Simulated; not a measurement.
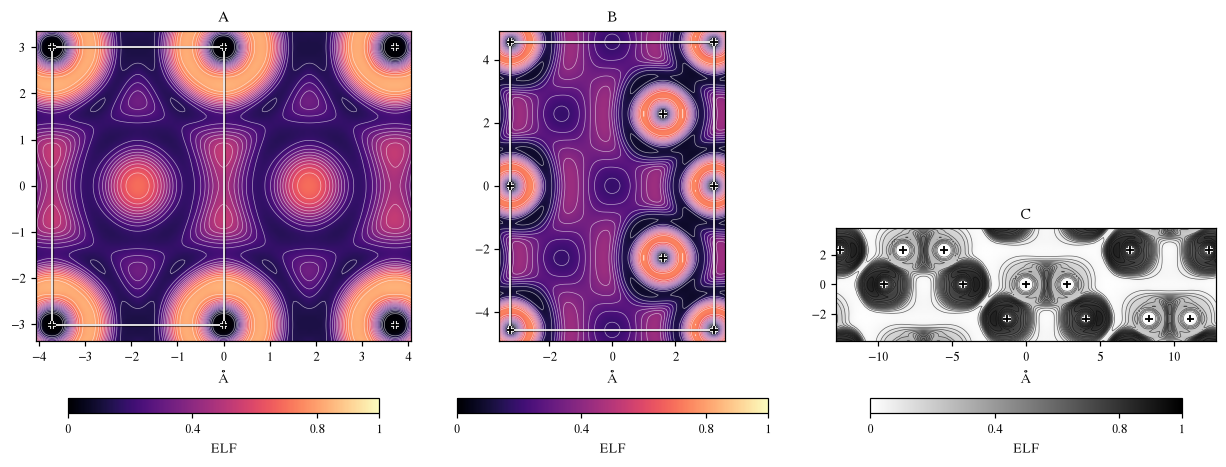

The electron localisation function of 3 systems, each on a plane through atoms (crosses mark nuclei in the plane).

Theory: DFT, PBE, PAW with the program's default frozen-core files, scalar-relativistic.

System 1: Sc, the (011) plane of the conventional cell. Space group Fd-3m.

```
Sc
1.0
     6.45945    0.00000    0.00000
     0.00000    6.45945    0.00000
     0.00000    0.00000    6.45945
Sc
8
Cartesian
  3.2297 0.0000 0.0000
  0.0000 3.2297 0.0000
  0.0000 0.0000 3.2297
  3.2297 3.2297 3.2297
  4.8446 1.6149 1.6149
  1.6149 4.8446 1.6149
  1.6149 1.6149 4.8446
  4.8446 4.8446 4.8446
```

System 2: La, the (100) plane of the conventional cell. Space group P6₃/mmc.

```
La
1.0
     3.71849    0.00000    0.00000
    -1.85924    3.22031    0.00000
     0.00000    0.00000    6.01899
La
2
Direct
  0.33333 0.66667 0.25000
  0.66667 0.33333 0.75000
```

System 3: InSe, the (110) plane of the conventional cell. Space group R3m; computed pressure about 3 GPa in this cell.

```xyz
12
Lattice="4.0000 0.0000 0.0000 -2.0000 3.4641 0.0000 0.0000 0.0000 24.9500" Properties=species:S:1:pos:R:3 pbc="T T T"
In    0.0000    0.0000    0.0000
In    2.0000    1.1547    8.3166
In    0.0000    2.3094   16.6334
In    0.0000    0.0000    2.7994
In    2.0000    1.1547   11.1160
In    0.0000    2.3094   19.4328
Se    0.0000    2.3094    7.0401
Se    0.0000    0.0000   15.3567
Se    2.0000    1.1547   23.6733
Se    2.0000    1.1547    4.0751
Se    0.0000    2.3094   12.3919
Se    0.0000    0.0000   20.7085
```

### Match each panel to its system.

Panel A is system 2, La: the plane holds La. La–La (3.72 Å): the ELF is about 0.15 at the midpoint; no localised pair shows between them. Panel B is system 1, Sc: the plane holds Sc. Sc–Sc (2.80 Å): the ELF is about 0.10 at the midpoint (no shared electron pair shows on this line). Panel C is system 3, InSe: the plane holds In and Se. In–Se (2.64 Å): the ELF is about 0.50 at the midpoint.

Time and hardware: 3 timed runs behind this (inputs of 2 to 4 atoms) needed 7.3 to 65 s of wall time each, on one thread of Arm Neoverse V1 or Arm Neoverse V2. Launch command of the longest: `dft run input.yaml --threads 1 --pin off --max-ram 4096MiB --backend cpu --events-out ev --progress --plain --runs-dir out`. The hosts were shared, and the program was a development build.
